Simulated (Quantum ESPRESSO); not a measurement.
**Single-point calculation of Be**

- system: Be (2 atoms in the cell)
- method: Kohn-Sham DFT of a periodic cell, rev-vdW-DF2, SG15 PBE 1.2, no spin polarisation (Quantum ESPRESSO 7.5)

The structure derives from a Materials Project entry.

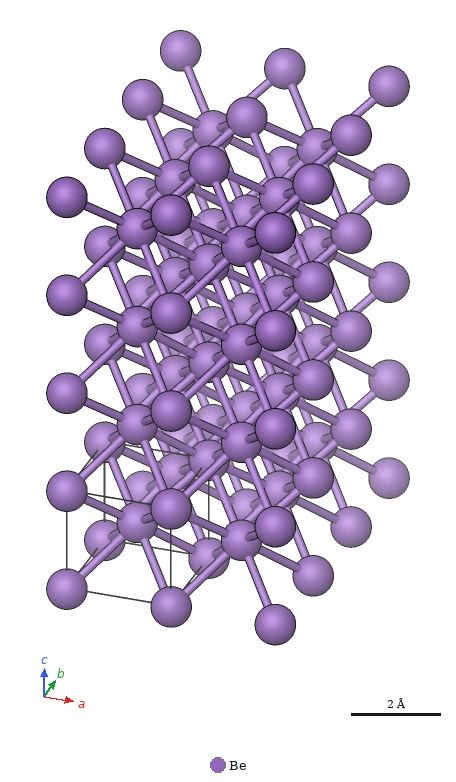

**Figure 1.** The structure (ball-and-stick view of the cell of the calculation, repeated 2 × 3 × 4, seen at an oblique angle). An atom can appear more than once, as a periodic image.

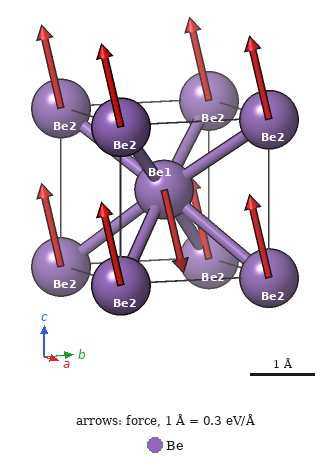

**Figure 2.** Forces on the atoms as red arrows (ball-and-stick view of the cell of the calculation, seen slightly off an axis; atoms are numbered from 1 in the order of the input). The largest act on Be1, Be2 (0.41 eV/Å). The geometry is not a stationary point of this energy.

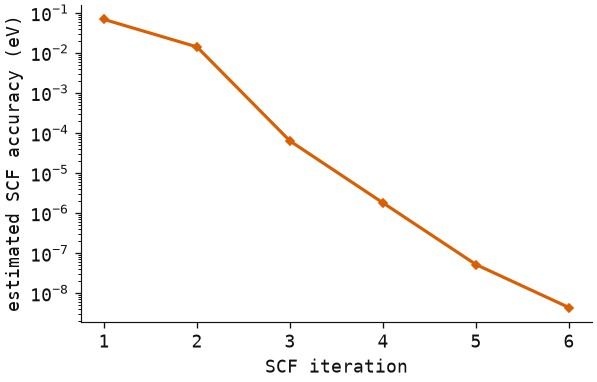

**Figure 3.** Convergence of the self-consistent field: estimated SCF accuracy against the iteration. The field takes 6 iterations in all.

The input that produced these results follows, with the program's output.

The input:
```
&CONTROL
  calculation = 'scf'
  prefix = 'pwscf'
  outdir = './tmp'
  pseudo_dir = './pseudo'
  tprnfor = .true.
  tstress = .true.
  disk_io = 'nowf'
/
&SYSTEM
  ibrav = 0
  nat = 2
  ntyp = 1
  ecutwfc = 70
  nbnd = 9
  input_dft = 'vdw-df2-b86r'
  occupations = 'smearing'
  smearing = 'gaussian'
  degauss = 0.00734986
/
&ELECTRONS
  conv_thr = 4d-10
  electron_maxstep = 120
  mixing_beta = 0.5
/
ATOMIC_SPECIES
Be     9.0122 Be_ONCV_PBE-1.2.upf
CELL_PARAMETERS angstrom
   0.0000000000   -2.5062419000    0.0000000000
  -2.5062419000    0.0000000000    0.0000000000
   0.0000000000    0.0000000000   -2.5062419000
ATOMIC_POSITIONS crystal
Be     0.4976080900    0.4980591500    0.5116216000
Be     0.0023919100    0.0019408500    0.9883784000
K_POINTS automatic
11 11 11 0 0 0
```

Launch command:
```bash
OMP_NUM_THREADS=1 pw.x -in pw.in > pw.out
```

The program's output:
```
This program is part of the open-source Quantum ESPRESSO suite
     for quantum simulation of materials; please cite
         "P. Giannozzi et al., J. Phys.:Condens. Matter 21 395502 (2009);
         "P. Giannozzi et al., J. Phys.:Condens. Matter 29 465901 (2017);
         "P. Giannozzi et al., J. Chem. Phys. 152 154105 (2020);
          URL
     in publications or presentations arising from this work. More details at

     IMPORTANT: XC functional enforced from input :
     Exchange-correlation= VDW-DF2-B86R
                           (   1   4  26   0   2   0   0)
     Any further DFT definition will be discarded
     Please, verify this is what you really want

     Message from routine setup:
     using ibrav=0 with symmetry is DISCOURAGED, use correct ibrav instead

     G-vector sticks info
     --------------------
     sticks:   dense  smooth     PW     G-vecs:    dense   smooth      PW
     Sum         497     497    161                 8385     8385    1503

     Using Slab Decomposition

     bravais-lattice index     =            0
     lattice parameter (alat)  =       4.7361  a.u.
     unit-cell volume          =     106.2345 (a.u.)^3
     number of atoms/cell      =            2
     number of atomic types    =            1
     number of electrons       =         8.00
     number of Kohn-Sham states=            9
     kinetic-energy cutoff     =      70.0000  Ry
     charge density cutoff     =     280.0000  Ry
     scf convergence threshold =      4.0E-10
     mixing beta               =       0.5000
     number of iterations used =            8  plain     mixing
     Exchange-correlation= VDW-DF2-B86R
                           (   1   4  26   0   2   0   0)

     celldm(1)=   4.736111  celldm(2)=   0.000000  celldm(3)=   0.000000
     celldm(4)=   0.000000  celldm(5)=   0.000000  celldm(6)=   0.000000

     crystal axes: (cart. coord. in units of alat)
               a(1) = (   0.000000  -1.000000   0.000000 )
               a(2) = (  -1.000000   0.000000   0.000000 )
               a(3) = (   0.000000   0.000000  -1.000000 )

     reciprocal axes: (cart. coord. in units 2 pi/alat)
               b(1) = ( -0.000000 -1.000000 -0.000000 )
               b(2) = ( -1.000000 -0.000000 -0.000000 )
               b(3) = ( -0.000000 -0.000000 -1.000000 )

     PseudoPot. # 1 for Be read from file:
     Be_ONCV_PBE-1.2.upf
     Pseudo is Norm-conserving, Zval =  4.0
     Generated using ONCVPSP code by D. R. Hamann
     Using radial grid of  602 points,  4 beta functions with:
                l(1) =   0
                l(2) =   0
                l(3) =   1
                l(4) =   1

     atomic species   valence    mass     pseudopotential
     Be                4.00     9.01220     Be( 1.00)

      2 Sym. Ops., with inversion, found ( 1 have fractional translation)

   Cartesian axes

     site n.     atom                  positions (alat units)
         1        Be     tau(   1) = (  -0.4980592  -0.4976081  -0.5116216  )
         2        Be     tau(   2) = (  -0.0019409  -0.0023919  -0.9883784  )

     number of k points=   666  Gaussian smearing, width (Ry)=  0.0073

     Number of k-points >= 100: set verbosity='high' to print them.

     Dense  grid:     8385 G-vectors     FFT dimensions: (  30,  30,  30)

     Initial potential from superposition of free atoms

     starting charge       7.9502, renormalised to       8.0000

     %%%%%%%%%%%%%%%%%%%%%%%%%%%%%%%%%%%%%%%%%%%%%%%%%%%%%%%%%%%%%%%%%%%%%%%%
     %                                                                      %
     % You are using vdW-DF, which was implemented by the Thonhauser group. %
     % Please cite the following two papers that made this development      %
     % possible and the two reviews that describe the various versions:     %
     %                                                                      %
     %   T. Thonhauser et al., PRL 115, 136402 (2015).                      %
     %   T. Thonhauser et al., PRB 76, 125112 (2007).                       %
     %   K. Berland et al., Rep. Prog. Phys. 78, 066501 (2015).             %
     %   D.C. Langreth et al., J. Phys.: Condens. Matter 21, 084203 (2009). %
     %                                                                      %
     % If you are calculating stress with vdW-DF, please also cite:         %
     %                                                                      %
     %   R. Sabatini et al., J. Phys.: Condens. Matter 24, 424209 (2012).   %
     %                                                                      %
     %%%%%%%%%%%%%%%%%%%%%%%%%%%%%%%%%%%%%%%%%%%%%%%%%%%%%%%%%%%%%%%%%%%%%%%%

     %%%%%%%%%%%%%%%%%%%%%%%%%%%%%%%%%%%%%%%%%%%%%%%%%%%%%%%%%%%%%%%%%%%%%%%%
     %                                                                      %
     %  vdW-DF NEWS:                                                        %
     %                                                                      %
     %  * vdW-DF3 is now available. DOI: 10.1021/acs.jctc.0c00471           %
     %    use with input_dft = 'vdW-DF3-opt1' or 'vdW-DF3-opt2'             %
     %                                                                      %
     %  * Unscreened and range-separated hybrid vdW-DF-cx functionals       %
     %    DOI: 10.1063/1.4986522 and 10.1088/1361-648X/ac2ad2               %
     %    use with input_dft = 'vdW-DF-cx0'    and 'vdW-DF-ahcx'            %
     %  * Unscreened and range-separated hybrid vdW-DF2-b86r functionals    %
     %    DOI: 10.1063/1.4986522 and DOI: 10.1103/PhysRevX.12.041003        %
     %    use with input_dft = 'vdW-DF2-br0' and 'vdW-DF2-ahbr'             %
     %                                                                      %
     %%%%%%%%%%%%%%%%%%%%%%%%%%%%%%%%%%%%%%%%%%%%%%%%%%%%%%%%%%%%%%%%%%%%%%%%

     Starting wfcs are random

     Self-consistent Calculation

     iteration #  1     ecut=    70.00 Ry     beta= 0.50
     Davidson diagonalization with overlap
     ethr =  1.00E-02,  avg # of iterations =  6.9

     Threshold (ethr) on eigenvalues was too large:
     Diagonalizing with lowered threshold

     Davidson diagonalization with overlap
     ethr =  6.79E-05,  avg # of iterations =  4.1

     total energy              =     -53.22369485 Ry
     estimated scf accuracy    <       0.00498410 Ry

     iteration #  2     ecut=    70.00 Ry     beta= 0.50
     Davidson diagonalization with overlap
     ethr =  6.23E-05,  avg # of iterations =  1.0

     total energy              =     -53.22348477 Ry
     estimated scf accuracy    <       0.00099465 Ry

     iteration #  3     ecut=    70.00 Ry     beta= 0.50
     Davidson diagonalization with overlap
     ethr =  1.24E-05,  avg # of iterations =  1.8

     total energy              =     -53.22353669 Ry
     estimated scf accuracy    <       0.00000462 Ry

     iteration #  4     ecut=    70.00 Ry     beta= 0.50
     Davidson diagonalization with overlap
     ethr =  5.78E-08,  avg # of iterations =  2.8

     total energy              =     -53.22353760 Ry
     estimated scf accuracy    <       0.00000013 Ry

     iteration #  5     ecut=    70.00 Ry     beta= 0.50
     Davidson diagonalization with overlap
     ethr =  1.61E-09,  avg # of iterations =  2.0

     total energy              =     -53.22353761 Ry
     estimated scf accuracy    <          3.8E-09 Ry

     iteration #  6     ecut=    70.00 Ry     beta= 0.50
     Davidson diagonalization with overlap
     ethr =  4.75E-11,  avg # of iterations =  1.0

     End of self-consistent calculation

     Number of k-points >= 100: set verbosity='high' to print the bands.

     the Fermi energy is     9.9095 ev

!    total energy              =     -53.22353761 Ry
     estimated scf accuracy    <          3.2E-10 Ry
     smearing contrib. (-TS)   =      -0.00012387 Ry
     internal energy E=F+TS    =     -53.22341374 Ry

     The total energy is F=E-TS. E is the sum of the following terms:
     one-electron contribution =     -25.71856482 Ry
     hartree contribution      =       5.52872084 Ry
     xc contribution           =      -8.45290221 Ry
     ewald contribution        =     -24.58066755 Ry

     convergence has been achieved in   6 iterations

     Forces acting on atoms (cartesian axes, Ry/au):

     atom    1 type  1   force =    -0.00259142   -0.00319313    0.01533604
     atom    2 type  1   force =     0.00259142    0.00319313   -0.01533604

     Total force =     0.022455     Total SCF correction =     0.000016

     Computing stress (Cartesian axis) and pressure

          total   stress  (Ry/bohr**3)                   (kbar)     P=      -18.89
  -0.00012048   0.00000155  -0.00000744          -17.72        0.23       -1.10
   0.00000155  -0.00012082  -0.00000917            0.23      -17.77       -1.35
  -0.00000744  -0.00000917  -0.00014400           -1.10       -1.35      -21.18

=------------------------------------------------------------------------------=
   JOB DONE.
=------------------------------------------------------------------------------=
```

Summary:

```json
{"quantity": "outcome", "value": "converged"}
{"quantity": "space group (tolerance 0.01 Å)", "value": "C2/m (12)"}
{"quantity": "electrons treated", "value": "8"}
{"quantity": "free energy", "value": "−724.1431 eV"}
{"quantity": "Fermi energy", "value": "9.909 eV"}
{"quantity": "gap on the k-point mesh", "value": "none (metallic)"}
{"quantity": "pressure", "value": "−1.89 GPa"}
{"quantity": "largest force (length of the vector)", "value": "0.408 eV/Å"}
{"quantity": "hardware", "value": "1 thread of Intel Xeon (Sapphire Rapids), 16 GiB of memory available, shared host"}
{"quantity": "wall time", "value": "2.5 min"}
{"quantity": "peak memory", "value": "0.15 GiB"}
```

Remarks:

Further notes kept with the run: potentials made for another functional. Points of doubt noted for this run: potentials made for another functional.
